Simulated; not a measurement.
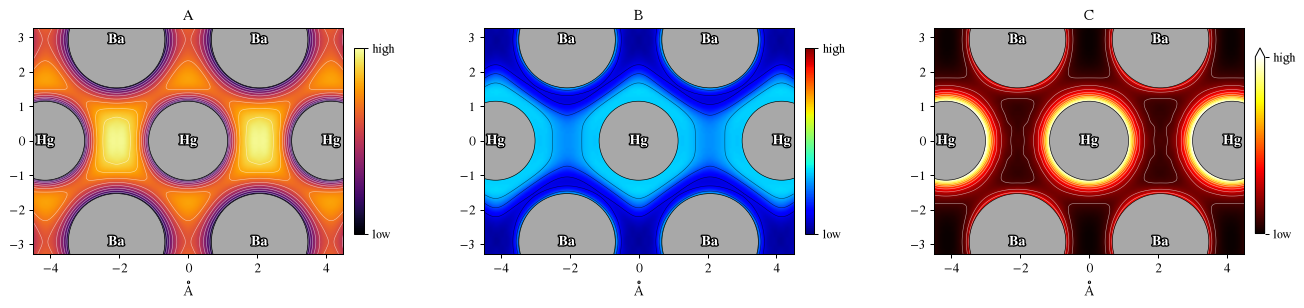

BaHg: 3 fields on the (11̄0) plane of the conventional cell, with unlabelled colour scales. Grey discs cover the atomic cores.

Space group Pm-3m; a cell that goes back to a database of computed crystals (as listed there, or changed since), not necessarily the ambient phase; computed pressure about −3 GPa in this cell.

Method: Kohn-Sham DFT of a periodic cell, PBEsol with D3(BJ), spin-orbit coupling, built-in PAW.

### The panels show electron localisation function, electrostatic potential energy of an electron and valence pseudo-density in some order. Assign them.

Panel A: electrostatic potential energy of an electron (low next to the atoms, rising into the space between them). Panel B: electron localisation function. Panel C: valence pseudo-density. From the grid: Ba–Hg (3.59 Å): ρ at the midpoint is about 0.1 e/Å³; the ELF is about 0.10 at the midpoint (no shared electron pair shows on this line).

Cost: a run of the PBEsol+D3(BJ) single point with spin-orbit coupling behind this (2 atoms in its input) took 8.6 s of wall time on one thread of Intel Xeon at 2.3 GHz, with a peak memory of 0.53 GiB. The host was shared, and the program was a development build.
